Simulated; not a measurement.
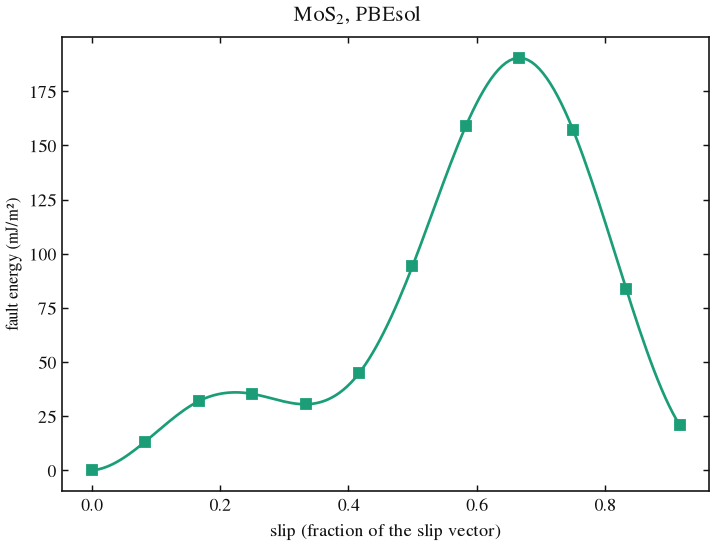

The picture above shows the fault energy against slip for MoS₂, space group P6_3/mmc (No. 194).

Structure:
```
CELL_PARAMETERS angstrom
-3.14143 0.00000 0.00000
-1.57072 -2.72056 0.00000
0.00000 0.00000 12.57882
ATOMIC_POSITIONS crystal
Mo 0.33333 0.33333 0.25000
Mo 0.66667 0.66667 0.75000
S 0.33333 0.33333 0.62605
S 0.66667 0.66667 0.12605
S 0.33333 0.33333 0.87395
S 0.66667 0.66667 0.37395
```

Method: rigid slide of a crystal across a plane by tilting cell vector c, one fault a cell, unrelaxed, by plane-wave density functional theory with PAW datasets, free energies less that of the undisturbed cell; scalar-relativistic. Level: PBEsol, no spin polarisation.

wave cutoff 420 eV; k mesh 10×10×2; occupations Gaussian; smearing width 0.05 eV; k shift (0, 0, 0) (mesh steps); start relaxed; height of the cut 0 (fraction of cell vector c); slip vector (1, 1) (multiples of cell vectors a and b).

From this curve and the settings, what does the calculation give for the shear traction and gap on the k mesh at the same points?

The shear traction goes from 0.00 GPa at slip 0.0000 to −0.96 GPa at 0.9167, not monotonically, with a high of 1.41 GPa at 0.5000 and a low of −1.69 GPa at 0.8333. The gap on the k mesh stays open and runs from 1.024 eV at slip 0.0000 to 1.018 eV at 0.9167, with its least value, 0.944 eV, at 0.6667.

```
slip (fraction of the slip vector)  shear traction (GPa)  gap on the k mesh (eV)
                            0.0000                  0.00                   1.024
                            0.0833                  0.47                   1.013
                            0.1667                  0.28                   1.006
                            0.2500                 -0.10                   1.013
                            0.3333                  0.00                   1.023
                            0.4167                  0.70                   1.020
                            0.5000                  1.41                   0.996
                            0.5833                  1.25                   0.961
                            0.6667                  0.00                   0.944
                            0.7500                 -1.36                   0.960
                            0.8333                 -1.69                   0.988
                            0.9167                 -0.96                   1.018
```

Time and hardware: 12 of the runs behind this (PBEsol single point; inputs of 6 atoms) took 2.9 to 6.3 s of wall time each (median 5 s), on 2 threads of Arm Neoverse V2. Launch command: `dft run input.yaml --threads 2 --pin off --max-ram 5120MiB --backend cpu --events-out ev --progress --plain --runs-dir out`. The hosts were shared with other jobs. The program was a development build.
